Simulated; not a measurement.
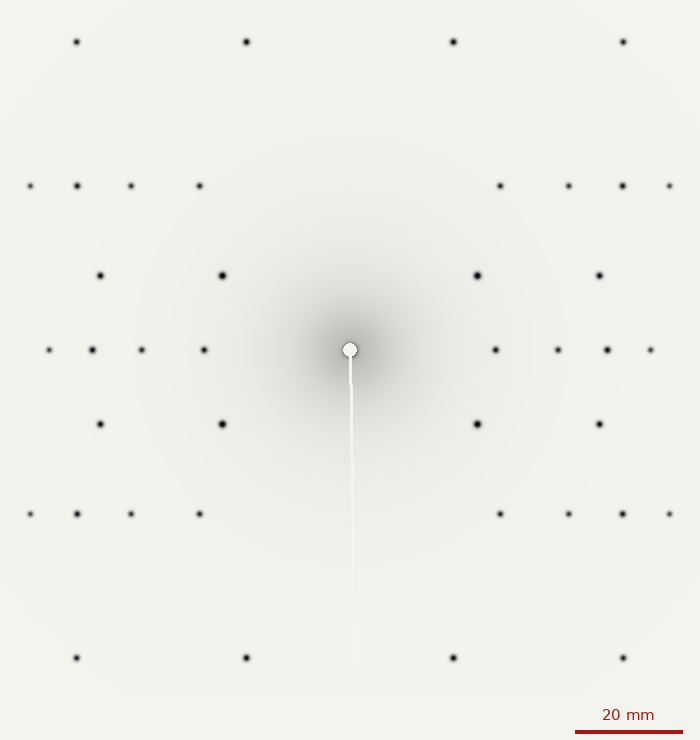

Simulated X-ray rotation photograph: Co Kα radiation (λ = 1.7902 Å), cylindrical film of radius 57.3 mm unrolled, rotation axis vertical and normal to the beam, kinematic intensities without Lorentz or polarisation factors, the film spanning ±63° about the beam; spots down to d = 1.69 Å.

### Measure the layer lines and find the identity period along the axis.

The first layer line lies 14.0 mm from the equator, so tan ν = 0.244, sin ν = 0.237 and the period is λ/sin ν = 7.55 Å. Further lines follow at 30.9, 58.0 mm.

The crystal is K, space group Im-3m (No. 229), a = 5.34 Å. Structure: the geometry relaxed with DFT r2SCAN, scalar-relativistic, plane waves, PAW.

### About which axis was it rotated?

About [110] (or an equivalent direction), whose length in the conventional cell is 7.551 Å.

Time and hardware: the r2SCAN cell relaxation behind this took 12 s on one thread (processor not recorded). The program was a development build.
